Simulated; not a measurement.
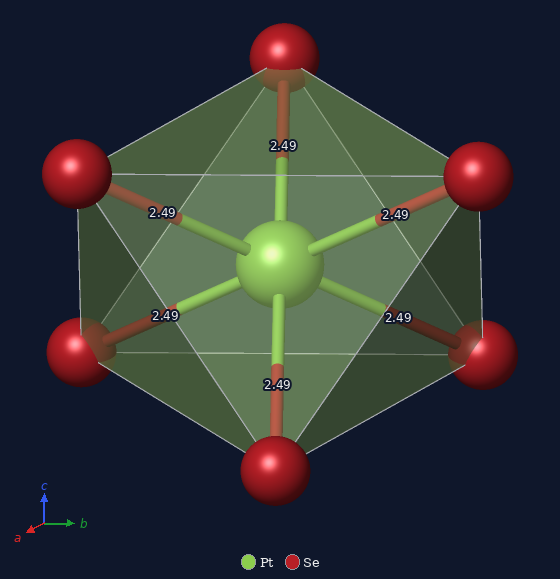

Coordination of Pt in PtSe2 (P-3m1); bond lengths in Å. Shape measures S are computed against regular polyhedra or, for capped shapes, the nearer of the equal-edge and equal-bond forms. Origin: the geometry relaxed at fixed volume with the program, DFT PBE+D3(BJ), scalar-relativistic, plane waves, PAW.

Q: What geometry does the central atom have?

A: PtSe6: a slightly distorted octahedron (coordination number 6, S = 0.71; next best trigonal prism, S = 16.5).

Q: Does the central atom sit at the centroid of its ligands?

A: Yes, to within 0.01 Å; the site symmetry is -3m.

Timing: a run of the PBE+D3(BJ) fixed-volume relaxation behind this (3 atoms in its input) took 1.8 min of wall time on one thread of AMD EPYC 7R43 (Zen 3). The host was shared with other jobs. The program was a development build.
